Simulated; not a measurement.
Input file:

```
crystal:
  lattice:
    - [4.0702161992, 0.0, 0.0]
    - [0.0, 4.0702161992, 0.0]
    - [0.0, 0.0, 4.0702161992]
  atoms:
    - { symbol: Sc, position: [0.0, 0.0, 0.0] }
    - { symbol: F, position: [0.5, 0.0, 0.0] }
    - { symbol: F, position: [0.0, 0.5, 0.0] }
    - { symbol: F, position: [0.0, 0.0, 0.5] }
basis:
  ecutwfc: 500
kpoints:
  mp_grid: { grid: [6, 6, 6] }
hamiltonian:
  xc: r2scan
scf:
  occupations: { method: gaussian, width: 0.02 }
output:
  forces: true
  stress: true
  eigenvalues: true
  write_density: true
  write_potential: true
  elf: true
  volumetric_format: npy
```

Command:

```sh
dft run input.yaml --threads 1 --pin off --max-ram 2560MiB --backend cpu --events-out ev --progress --plain --runs-dir out
```

Below, planes, directions and counts refer to the conventional cell (a = 4.07 Å, b = 4.07 Å, c = 4.07 Å, α = 90.00°, β = 90.00°, γ = 90.00°).

Space group Pm-3m; changed on purpose from its base cell (volume × 1.03); computed pressure about −3 GPa in this cell.

Level of theory: DFT r2SCAN, scalar-relativistic, plane waves, PAW.

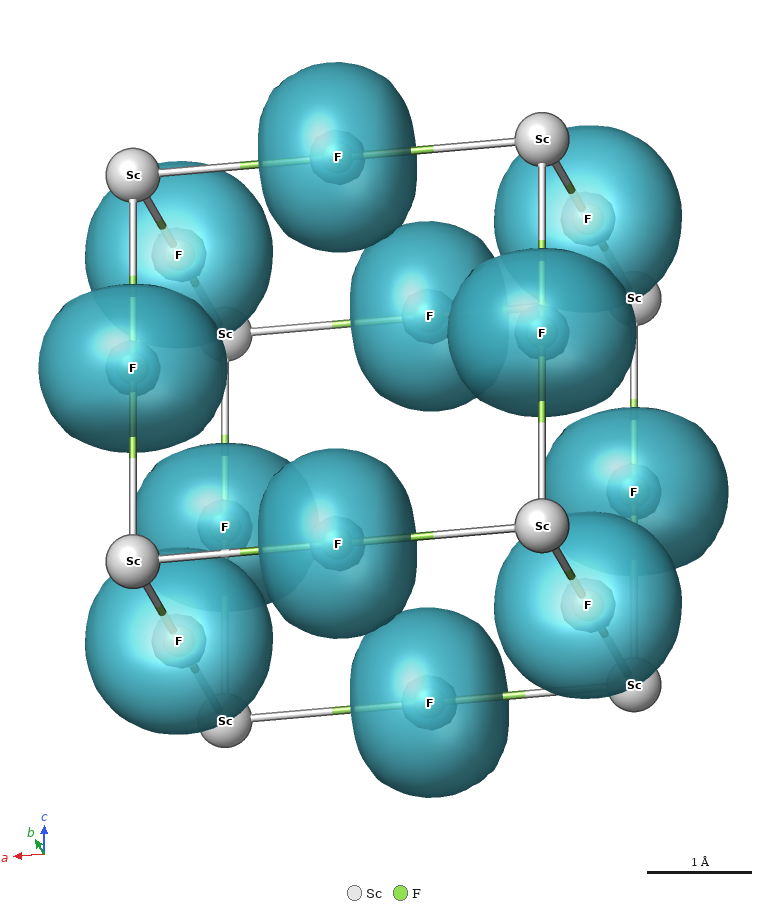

ScF3. Isosurface of the electron localisation function at 0.65 (cyan), seen at an oblique angle. Core shells and regions of very low density are left out. Sticks mark near contacts.

In a PAW calculation such maps are meaningful between the atoms, not at the nuclei.

**What do the ELF domains correspond to?**

The surface consists of three regions wrapped around F (the valence shell of each), counted in one cell of 4 atoms. Regions shared between cells count once.

Values along some short contacts:
Sc–F (2.04 Å): the ELF peaks at about 0.80 in the valence shell of F, 0.6 Å from its nucleus, and drops to about 0.10 between the two atoms (no shared electron pair shows on this line).

A run of the r2SCAN single point behind this (4 atoms in its input) took 5.7 s of wall time on one thread of Intel Xeon Platinum 8488C (Sapphire Rapids), with a peak memory of 0.47 GiB. The host was shared, so the time is rough. The program was a development build.
